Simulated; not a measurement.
Zr₂Ga

```
CELL_PARAMETERS angstrom
6.71662 0.00000 0.00000
0.00000 6.71662 0.00000
0.00000 0.00000 5.44718
ATOMIC_POSITIONS crystal
Zr 0.15370 0.65370 0.00000
Zr 0.65370 0.15370 0.50000
Zr 0.34630 0.15370 0.00000
Zr 0.84630 0.65370 0.50000
Zr 0.84630 0.34630 0.00000
Zr 0.34630 0.84630 0.50000
Zr 0.15370 0.34630 0.50000
Zr 0.65370 0.84630 0.00000
Ga 0.00000 0.00000 0.25000
Ga 0.50000 0.50000 0.75000
Ga 0.00000 0.00000 0.75000
Ga 0.50000 0.50000 0.25000
```

Space group I4/mcm; computed pressure about −7 GPa in this cell.

Level of theory: DFT LDA, scalar-relativistic, plane waves, PAW.

What will maps of the valence pseudo-density and electron localisation function show?

Answer. Zr–Zr (2.92 Å): the density is about 0.2 e/Å³ at the midpoint; the ELF is about 0.10 at the midpoint: no shared electron pair shows on this line.
Bader's partition of the density gives Zr +0.63 and Ga −1.27 e.

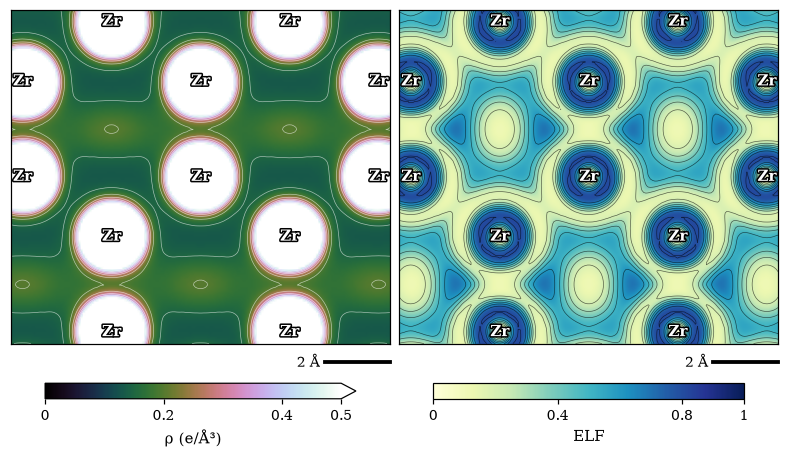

Computed valence pseudo-density and electron localisation function on the (110) plane of the conventional cell, in this order. 

Core electrons are frozen (PAW), and the valence fields are smoothed inside the atomic spheres.

Time and hardware: the LDA single point behind this (6 atoms in its input) needed 97 s on one thread of Intel Xeon Platinum 8488C (Sapphire Rapids). Launch command: `dft run input.yaml --threads 1 --pin off --max-ram 2560MiB --backend cpu --events-out ev --progress --plain --runs-dir out`. The host was shared, so the time is rough. The program was a development build.
